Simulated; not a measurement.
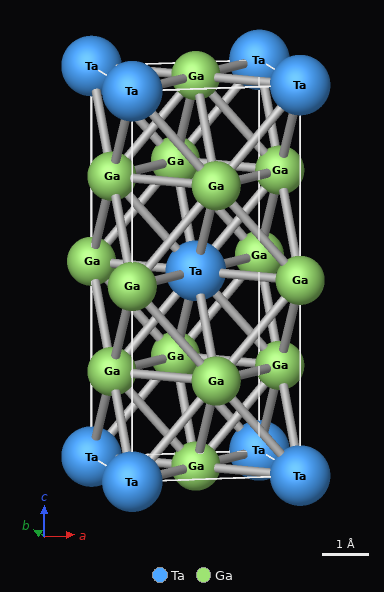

The figure gives a ball-and-stick picture of the atoms, viewed slightly off an axis. Lines trace the edges of the conventional unit cell. Cell: a = 3.78 Å, b = 3.78 Å, c = 8.64 Å, α = 90.00°, β = 90.00°, γ = 90.00°.

Provenance: a structure as deposited in the Crystallography Open Database. Earlier steps of the study, as a rule a relaxation of our own, may have changed the cell and positions, so they can lie some per cent off the listed ones. It was the input of a calculation with the program.

Give a description of the structure.

Answer. Its composition is TaGa3. Space group: I4/mmm (No. 139). Lattice: body-centred tetragonal. Atoms per cell: 8 (2 Ta, 6 Ga). Ta is linked to twelve Ga in a distorted cuboctahedral arrangement at about 2.7 to 2.9 Å. The Ga atoms are each bonded to eight Ga and four Ta in a distorted cuboctahedral arrangement (about 2.7 to 2.9 Å to Ga, 2.7 to 2.9 Å to Ta). The bonds build a three-dimensional framework.

The numbers come from DFT PBEsol, scalar-relativistic, plane waves, PAW, using a kinetic-energy cutoff of 420 eV, k-points about 0.15 Å⁻¹ apart, Gaussian smearing of 0.1 eV, no spin polarisation.

Classify it as metallic or gapped, with the value.

Answer. No gap: in this calculation bands cross the Fermi level.

Give the Bader charge of each element.

Answer. Ta +0.58 e; Ga -0.25 to -0.17 e.

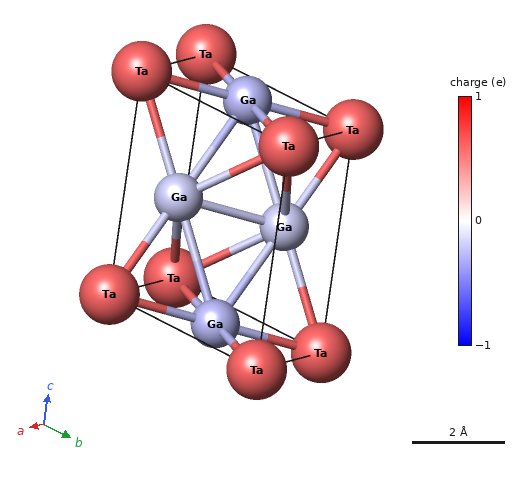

The atoms coloured by those charges. The run's cell of 4 atoms is drawn in a reduced setting, so axes and origin can differ from the first picture.

Are forces and stress small enough to call this relaxed?

Answer. Yes. All forces vanish to within 0.01 eV/Å. The pressure is 0.0 GPa, close to zero.

Run time: a run of the PBEsol single point behind this (4 atoms in its input) needed 2.9 min on one thread of Arm Neoverse V2, with a peak memory of 1.4 GiB. The command was `dft run input.yaml --threads 1 --pin off --max-ram 2560MiB --backend cpu --events-out ev --progress --plain --runs-dir out`. The host was shared, and the program was a development build.
